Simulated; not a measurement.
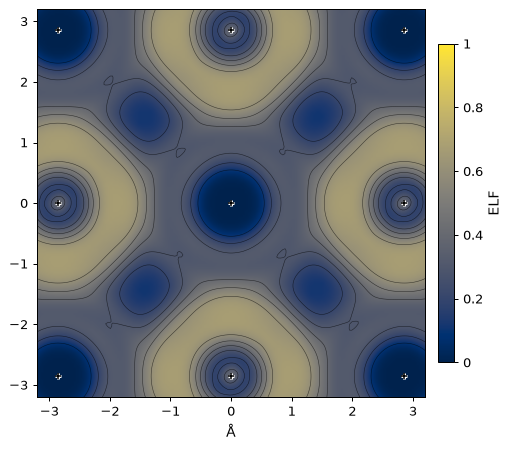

The ELF on a plane through atoms (crosses mark nuclei in the plane).

The calculation used DFT PBEsol, scalar-relativistic, plane waves, PAW.

Candidates:
A. SnAs, a = 5.71 Å, b = 5.71 Å, c = 5.71 Å, α = 90.00°, β = 90.00°, γ = 90.00°. Space group Fm-3m; computed without spin polarisation.
B. CrSBr, a = 3.50 Å, b = 4.75 Å, c = 15.88 Å, α = 90.00°, β = 90.00°, γ = 90.00°. Space group Pmmn; a structure from a database of computed crystals, not necessarily the ambient phase; spin-polarised.

Which candidate gave the map?

Answer. Candidate A: SnAs on the (100) plane of the conventional cell, which holds Sn and As. Sn–As (2.86 Å): the ELF is about 0.55 at the midpoint.

Cost: of two timed runs behind this, the shorter needed 18 s of wall time and the longer 93 s, on 4 to 8 threads of Arm Neoverse V2 or Intel Xeon Platinum 8259CL (Skylake/Cascade Lake). Shared hosts; development build.
